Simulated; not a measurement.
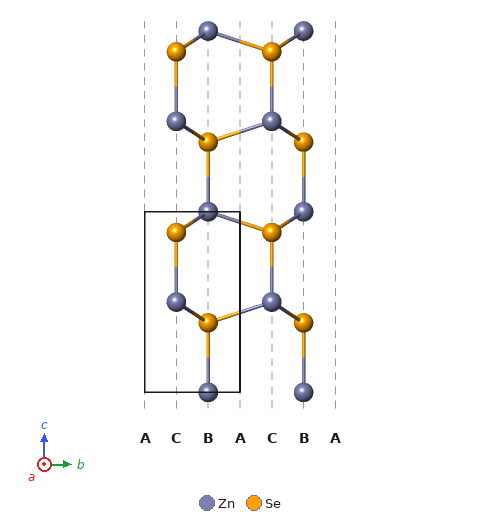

Projection along an edge of the hexagonal mesh, stacking direction c upwards. The dashed lines mark the three columns A (0, 0), B (1/3, 2/3) and C (2/3, 1/3). The sequence starts with the first layer at or above the cell's origin.

ZnSe: a calculation's input that goes back to an entry of the Crystallography Open Database (an earlier step may have relaxed or displaced it).

Give the sequence of layers in one repeat, with element and column.

Answer. Zn(B) – Se(B) – Zn(C) – Se(C) (four layers in 6.53 Å).

How are the Se layers alone stacked?

Answer. Se layers alone: BC, the hexagonal close-packed type.

Which positions between or in the Se layers do the other atoms fill?

Answer. Zn: two tetrahedral sites (per hexagonal cell).

What short polytype symbol fits?

Answer. Polytype symbol 2H, the symbol of a tetrahedral polytype (number of double layers in the repeat and lattice).

Heights of the layers:

```tsv
layer	atoms (column)	height (Å)	to next (Å)
1	Zn(B)	0.00	2.51
2	Se(B)	2.51	0.75
3	Zn(C)	3.27	2.51
4	Se(C)	5.78	0.75
```

Cost: the PBEsol single point behind this (4 atoms in its input) took 9 s of wall time on one thread (processor not recorded). The program was a development build.
